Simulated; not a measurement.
GeSe: single-point calculation

- system: GeSe (Pnma, 8 atoms in the cell)
- method: DFT, LDA, plane waves, PAW, no spin polarisation

The structure derives from an entry of the Crystallography Open Database. The geometry comes from this level: r2scan-rvv10. It belongs to a series of runs on one base structure; here: drawn settings.

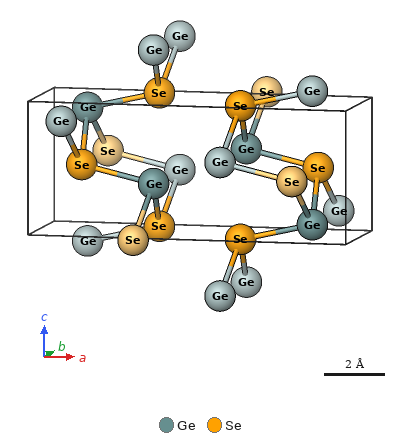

*The input geometry (ball-and-stick view of the cell of the calculation, seen slightly off an axis; neighbours outside the cell are drawn fainter).*

Near neighbours in the crystal (not all of them lie inside the picture): Ge has 3 Se at 2.56 Å; Se has 3 Ge at 2.56 Å.

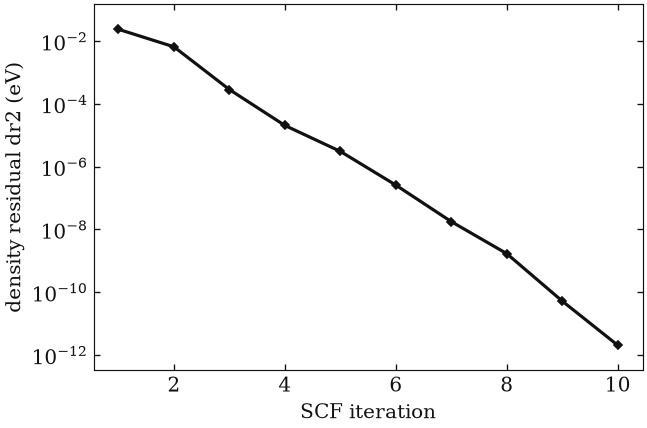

*Convergence of the self-consistent field: density residual dr2 against the SCF iteration.*

The residual falls at every step.

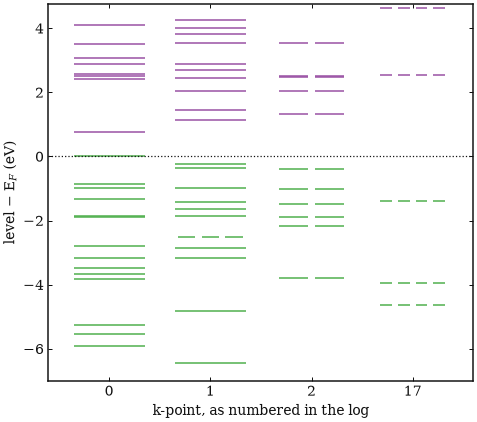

*Kohn–Sham levels near the Fermi level (dotted) at the few k-points that the log prints; levels within 0.02 eV of each other stand side by side.*

Among these points the highest filled and lowest empty levels are 0.77 eV apart, which is the gap on the mesh.

The input that produced these results follows, with the program's output.

### The input
```yaml
crystal:
  lattice:
    - [11.0103042339, 0.0, 0.0]
    - [0.0, 3.8043314356, 0.0]
    - [0.0, 0.0, 4.536377452]
  atoms:
    - { symbol: Ge, position: [0.1254375735, 0.75, 0.8860310481] }
    - { symbol: Ge, position: [0.6254375735, 0.75, 0.6139689519] }
    - { symbol: Ge, position: [0.3745624265, 0.25, 0.3860310481] }
    - { symbol: Ge, position: [0.8745624265, 0.25, 0.1139689519] }
    - { symbol: Se, position: [0.8516134864, 0.75, 0.4877997614] }
    - { symbol: Se, position: [0.3516134864, 0.75, 0.0122002386] }
    - { symbol: Se, position: [0.6483865136, 0.25, 0.9877997614] }
    - { symbol: Se, position: [0.1483865136, 0.25, 0.5122002386] }
kpoints:
  mp_grid: { grid: [2, 4, 4] }
hamiltonian:
  xc: lda
scf:
  occupations: { method: fixed }
output:
  optics:
    e_range: [0, 20]
    de: 0.2
    sigma: 0.03
    scissors: 0.6
    scheme: gaussian
    bands: auto
    kdotp_interpolation: "off"
```

Command:
```bash
dft run input.yaml --threads 4 --pin off --max-ram 5529MiB --backend cpu --events-out ev --progress --plain --runs-dir out
```

### Output
```
Engine: dft, aarch64-unknown-linux-gnu
Pseudopotentials: kind: paw
Pseudopotential: Ge, paw, valence charge 14, recommended cutoff 420 eV (normal), Ge.paw
Pseudopotential: Se, paw, valence charge 16, recommended cutoff 420 eV (normal), Se.paw
Functional definition: SPW92
  exchange = slater_x
  correlation = pw_c
Crystal: 8 atoms, lattice volume = 190.015 Å³
Basis set: ecut = 420 eV, 3735 PW (Γ)
Bands: 72, of which v1, the nominal top of the filled ones, is band 60 counted from 1 (59 counted from 0)
Symmetry: 8 space group operations
Space group: Pnma (ITA 62), of the structure as read, at distance tolerance 5.7e-5 Å
k-points: 18 of 32
Non-local potential: Ge, projectors of the file, l = 0: 2, l = 1: 2, l = 2: 3, l = 3: 1
Non-local potential: Se, projectors of the file, l = 0: 2, l = 1: 2, l = 2: 3, l = 3: 1
PAW form: soft (Blöchl's): semilocal exchange-correlation on the pseudo side does not see the compensation charge
PAW frozen core: Ge, regenerated for the run's functional, and the local potential with it (the file was generated under x = pbe(κ = 0.804, μ = 0.2195149727645171), c = pbe(β = 0.06672455060314922))
PAW frozen core: Se, regenerated for the run's functional, and the local potential with it (the file was generated under x = pbe(κ = 0.804, μ = 0.2195149727645171), c = pbe(β = 0.06672455060314922))
PAW one-centre angular grid: Ge, 590 points (default); XC on 64 Gauss nodes
PAW one-centre angular grid: Se, 590 points (default); XC on 64 Gauss nodes
Initial density: superposition of atomic densities (neutral atoms: chi_scale 0, normalization atom), corrected by the library's trained network
Initial wavefunctions: pseudopotential atomic-orbital guess
Functional: x = slater, c = lda
SCF iter   1: F=—  HF=-38397.510816 eV  |F-HF|=—  |Δ(HF+E_count)|=         —  Δρ=4.44e-3  dr2=2.40e-2  ethr=1.77e-3  ⟨swp⟩=4.8  Hψ=3895  notcnv=0  defer=169
preconditioner: auto → Resta (q_TF=auto, 2.527 Å⁻¹)  ε∞=4.4  [insulator: Δε(μ)=0.745 eV  Ē_g=9.185 eV  n_scr=56 (ndim 8)  ℏωp=17.0 eV  f_vac=0.003  ε∞_Penn≈4.4]
SCF iter   2: F=—  HF=-38397.501106 eV  |F-HF|=—  |Δ(HF+E_count)|=   9.71e-3  Δρ=2.44e-3  dr2=6.64e-3  ethr=2.00e-5  ⟨swp⟩=3.0  Hψ=2343  notcnv=0  defer=174
SCF iter   3: F=—  HF=-38397.499339 eV  |F-HF|=—  |Δ(HF+E_count)|=   1.77e-3  Δρ=4.91e-4  dr2=2.88e-4  ethr=5.53e-6  ⟨swp⟩=2.0  Hψ=1528  notcnv=0  defer=174
SCF iter   4: F=—  HF=-38397.499240 eV  |F-HF|=—  |Δ(HF+E_count)|=   9.90e-5  Δρ=1.18e-4  dr2=2.07e-5  ethr=2.40e-7  ⟨swp⟩=2.1  Hψ=1639  notcnv=0  defer=104
SCF iter   5: F=—  HF=-38397.499234 eV  |F-HF|=—  |Δ(HF+E_count)|=   6.03e-6  Δρ=3.77e-5  dr2=3.08e-6  ethr=1.72e-8  ⟨swp⟩=2.0  Hψ=1919  notcnv=0  defer=97
SCF iter   6: F=—  HF=-38397.499234 eV  |F-HF|=—  |Δ(HF+E_count)|=   6.49e-7  Δρ=1.02e-5  dr2=2.60e-7  ethr=2.57e-9  ⟨swp⟩=2.0  Hψ=2122  notcnv=0  defer=97
SCF iter   7: F=—  HF=-38397.499234 eV  |F-HF|=—  |Δ(HF+E_count)|=   8.94e-9  Δρ=2.62e-6  dr2=1.78e-8  ethr=2.16e-10  ⟨swp⟩=2.0  Hψ=2279  notcnv=0  defer=97
SCF iter   8: F=—  HF=-38397.499234 eV  |F-HF|=—  |Δ(HF+E_count)|=   1.45e-8  Δρ=9.11e-7  dr2=1.70e-9  ethr=1.48e-11  ⟨swp⟩=2.0  Hψ=2279  notcnv=0  defer=97
SCF iter   9: F=—  HF=-38397.499234 eV  |F-HF|=—  |Δ(HF+E_count)|=  3.06e-10  Δρ=1.57e-7  dr2=5.23e-11  ethr=1.41e-12  ⟨swp⟩=2.5  Hψ=1720  notcnv=0  defer=97
SCF iter  10: F=-38397.499234 eV  HF=-38397.499234 eV  |F-HF|=7.28e-12  |Δ(HF+E_count)|=  7.28e-12  Δρ=2.97e-8  dr2=2.05e-12  ethr=1.00e-12  ⟨swp⟩=9.0  Hψ=5133  notcnv=0
SCF 1 converged in 10 iterations: F = -38397.499234 eV  dr2 = 2.05e-12
  greatest PAW one-centre occupation: 1.000 electrons in one spin orbital (limit 2), on the Se atom at site 6 (counted from 0), in its partial waves of l = 2
NSCF: frozen V_eff on 18 k-points
SCF converged after 10 iterations
Free energy (F): -38397.499234 eV
Harris-Foulkes:  -38397.499234 eV  (|F-HF|=7.28e-12)
Internal energy: -38397.499234 eV  (E = F + TS)
E sigma→0 (E₀):  -38397.499234 eV
Fermi energy:    7.855687 eV
--- Per-component energies (eV) ---
  E_band       = -2178.535875
  E_kinetic    = 915.457075
  E_local      = -19267.221049  (includes V_loc(G=0)·N_el)
  E_nonlocal   = -686.877640
  E_hartree    = 8945.690162
  E_xc         = -713.781930
  E_vxc        = -651.966023  (∫ρ·V_xc dr)
  E_paw        = -15054.226562  (= ΣΔE_a)
  E_vpaw       = -379.307059  (= ΣTr[D̂ρ^β])
  E_aug_tail   = -0.001379  (compensation charges beyond the density's cutoff)
  E_ewald      = -12553.040665
  E_core_change = 16.502754  (= ΣΔE_core)
  E_smearing   = -0.000000  (= −TS)
  E_closure    = 0.000000  (closes the sum)
  Σ components = -38397.499234   (vs F -38397.499234, Δ=0.00e0)
--- Band table (eV; the first three rows and the last of 18) ---
  k-point 0: bands = ["-39.8980", "-39.8979", "-39.8978", "-39.8977", "-39.8965", "-39.8964", "-39.8961", "-39.8961", "-39.8587", "-39.8585", "-39.8583", "-39.8581", "-39.8515", "-39.8513", "-39.8513", "-39.8511", "-39.8405", "-39.8405", "-39.8401", "-39.8400", "-16.7471", "-16.7449", "-16.7420", "-16.7417", "-16.7410", "-16.7403", "-16.7402", "-16.7394", "-16.7153", "-16.7146", "-16.7096", "-16.7091", "-16.7077", "-16.7051", "-16.6977", "-16.6951", "-16.6917", "-16.6917", "-16.6886", "-16.6886", "-6.6311", "-6.3175", "-5.2684", "-4.7802", "-0.3189", "0.2083", "1.9283", "2.3256", "2.5875", "4.0173", "4.2033", "4.3787", "4.6840", "5.0573", "5.9593", "5.9954", "6.5171", "6.8780", "7.0118", "7.8557", "8.6221", "10.2567", "10.3656", "10.4320", "10.7543", "10.9153", "11.3618", "11.9491", "12.8578", "13.2213", "13.3738", "13.7130"]
  k-point 1: bands = ["-39.8980", "-39.8979", "-39.8978", "-39.8978", "-39.8964", "-39.8963", "-39.8962", "-39.8961", "-39.8586", "-39.8584", "-39.8584", "-39.8582", "-39.8515", "-39.8513", "-39.8513", "-39.8511", "-39.8405", "-39.8404", "-39.8401", "-39.8401", "-16.7462", "-16.7442", "-16.7423", "-16.7422", "-16.7410", "-16.7410", "-16.7408", "-16.7398", "-16.7139", "-16.7130", "-16.7099", "-16.7092", "-16.7074", "-16.7055", "-16.6974", "-16.6955", "-16.6916", "-16.6911", "-16.6893", "-16.6890", "-6.3733", "-6.0738", "-5.3365", "-4.9482", "-0.8323", "0.0361", "0.5961", "1.4088", "3.0235", "4.6955", "4.9905", "5.3335", "5.3347", "5.3458", "6.0058", "6.2176", "6.4299", "6.8670", "7.5002", "7.6153", "8.9839", "9.3028", "9.8936", "10.3042", "10.5610", "10.7549", "11.3869", "11.6679", "11.8583", "12.1114", "12.6855", "13.4913"]
  k-point 2: bands = ["-39.8979", "-39.8979", "-39.8978", "-39.8978", "-39.8963", "-39.8963", "-39.8962", "-39.8962", "-39.8585", "-39.8585", "-39.8583", "-39.8583", "-39.8514", "-39.8514", "-39.8512", "-39.8512", "-39.8403", "-39.8403", "-39.8402", "-39.8402", "-16.7442", "-16.7442", "-16.7425", "-16.7425", "-16.7420", "-16.7420", "-16.7406", "-16.7406", "-16.7114", "-16.7114", "-16.7104", "-16.7104", "-16.7065", "-16.7065", "-16.6964", "-16.6964", "-16.6906", "-16.6906", "-16.6901", "-16.6901", "-5.7665", "-5.7665", "-5.4832", "-5.4832", "-0.7218", "-0.7218", "0.2925", "0.2925", "4.0717", "4.0717", "5.6897", "5.6897", "5.9564", "5.9564", "6.3692", "6.3692", "6.8383", "6.8383", "7.4534", "7.4534", "9.1661", "9.1661", "9.8857", "9.8857", "10.3389", "10.3389", "10.3795", "10.3795", "11.3955", "11.3955", "13.4575", "13.4575"]
  k-point 17: bands = ["-39.8980", "-39.8980", "-39.8980", "-39.8980", "-39.8958", "-39.8958", "-39.8958", "-39.8958", "-39.8584", "-39.8584", "-39.8584", "-39.8584", "-39.8514", "-39.8514", "-39.8514", "-39.8514", "-39.8401", "-39.8401", "-39.8401", "-39.8401", "-16.7481", "-16.7481", "-16.7481", "-16.7481", "-16.7349", "-16.7349", "-16.7349", "-16.7349", "-16.7121", "-16.7121", "-16.7121", "-16.7121", "-16.7041", "-16.7041", "-16.7041", "-16.7041", "-16.6868", "-16.6868", "-16.6868", "-16.6868", "-4.9569", "-4.9569", "-4.9569", "-4.9569", "-0.1983", "-0.1983", "-0.1983", "-0.1983", "3.2291", "3.2291", "3.2291", "3.2291", "3.9155", "3.9155", "3.9155", "3.9155", "6.4572", "6.4572", "6.4572", "6.4572", "10.3891", "10.3891", "10.3891", "10.3891", "12.4864", "12.4864", "12.4864", "12.4864", "14.3842", "14.3842", "14.3842", "14.3842"]
```

### Summary

- outcome: converged
- space group (tolerance 0.01 Å): Pnma (62)
- electrons treated: 120
- free energy: −38397.4992 eV
- Fermi energy: 7.856 eV
- gap on the k-point mesh: 0.77 eV
- hardware: 4 threads of Arm Neoverse N1, 16 GiB of memory available, shared host
- wall time: 80 s (CPU time 5.1 min)
- peak memory: 1.4 GiB

### Notes

Settings chosen away from the usual ones: drawn settings.
